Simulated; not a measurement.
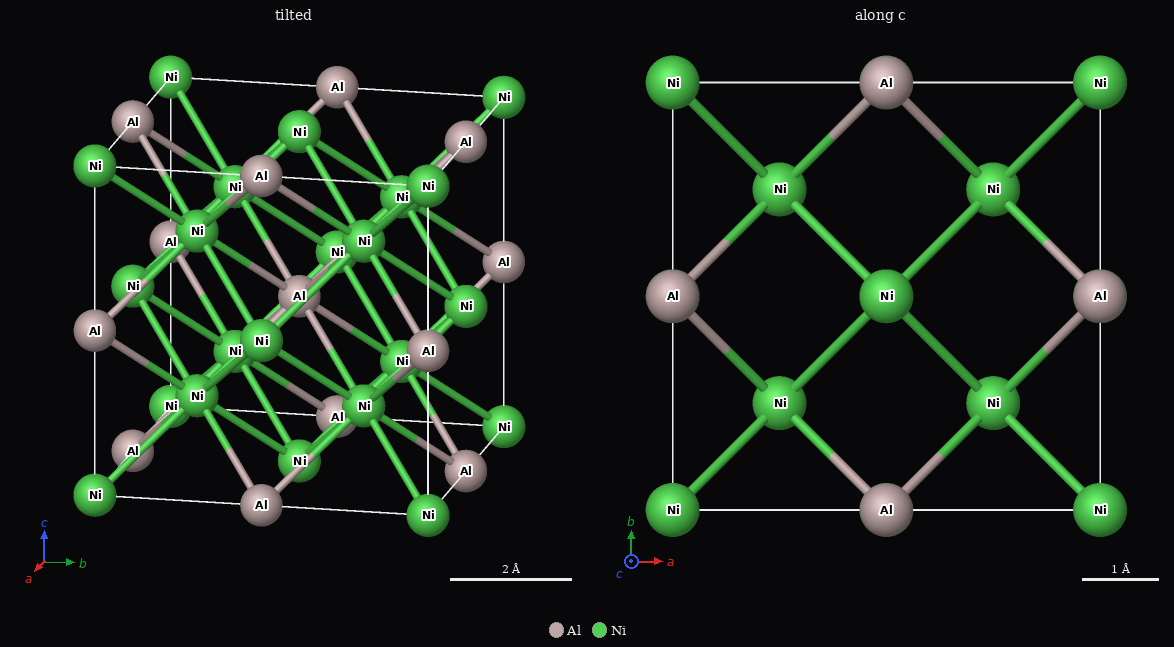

The image is a ball-and-stick drawing of a crystal, viewed slightly off an axis and along the c axis. The frame is the conventional unit cell; atoms at its boundary are shown with their periodic copies. Cell: a = 5.67 Å, b = 5.67 Å, c = 5.67 Å, α = 90.00°, β = 90.00°, γ = 90.00°.

Its origin is a structure listed in the Materials Project. Earlier steps of the study may have refined or changed the cell and positions. It went into a calculation with the program.

Question: Describe the crystal.

Answer: The structure is one of AlNi3. The symmetry is that of Fm-3m (No. 225), on a face-centred cubic lattice. The prototype is D0₃ (BiF₃ or Fe₃Al type). The cell has 16 atoms, namely 4 Al, 12 Ni. Each Al has eight Ni in a cubic arrangement at about 2.5 Å. Ni takes two kinds of site: 8c with four Al and four Ni in a cubic arrangement (about 2.5 Å to Al, 2.5 Å to Ni); 4a with eight Ni in a cubic arrangement at about 2.5 Å. The bonds build a three-dimensional framework.

The numbers come from DFT LDA, scalar-relativistic, plane waves, PAW, using a kinetic-energy cutoff of 420 eV, k-points about 0.14 Å⁻¹ apart, Gaussian smearing of 0.1 eV, no spin polarisation (a spin-restricted run, not always the ground state).

Question: What is the electronic character?

Answer: No gap: in this calculation bands cross the Fermi level.

Question: What charge does Bader's analysis assign to each element?

Answer: Al +1.68 e; Ni -0.74 to -0.21 e.

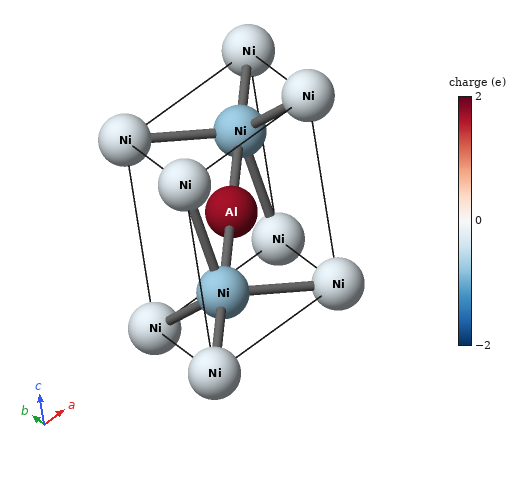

The atoms coloured by those charges. The run's cell of 4 atoms is drawn, so axes and origin can differ from the first picture.

Question: Are forces and stress small enough to call this relaxed?

Answer: No. All forces vanish to within 0.01 eV/Å. The pressure is -13.5 GPa, so the cell would contract.

Cost: the LDA single point behind this (4 atoms in its input) took 32 s on one thread (processor not recorded). The program was a development build.
